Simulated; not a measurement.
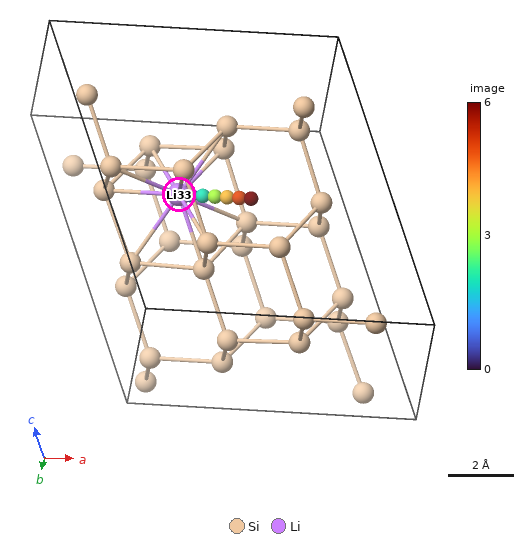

NEB run on a defect cell of composition LiSi32 (33 atoms in the cell). Images are numbered from 0 (start) to 6 (end). The start is drawn whole; smaller spheres mark the moving atoms (Li) in the later images, joined by lines and coloured by the number of the image. Style: ball-and-stick. Shown: the simulation cell (origin moved), from a free direction. The moving atom is ringed, with any periodic copies. Bonds to atoms that aren't drawn are left out.

Level of theory: DFT PBE, scalar-relativistic, plane waves, PAW. Settings: plane-wave cutoff 420 eV; k-point mesh 2 × 2 × 2; Gaussian smearing 0.02 eV; 5 movable images; climbing image.

What moves, how far, and at what cost in energy?

Answer. The Li atom travels furthest, 2.37 Å from end to end, along +a, on a straight line. At the highest image its nearest neighbour (Si) is 2.36 Å away, against 2.45 Å at the start, and the surrounding atoms stand up to 0.05 Å off the mean of their end positions. The barrier is about 0.58 eV in both directions, with image 3 at the top; the ends have the same energy. The band converged in 3 iterations, with a climbing image at the top.

A run of the PBE path search behind this (33 atoms in its input) needed 3.5 min of wall time on 4 threads of Arm Neoverse V1, with a peak memory of 2.8 GiB. The command was `dft run input.yaml --threads 4 --pin off --max-ram 8192MiB --backend cpu --events-out ev --progress --plain --runs-dir out`. The host was shared, and the program was a development build.
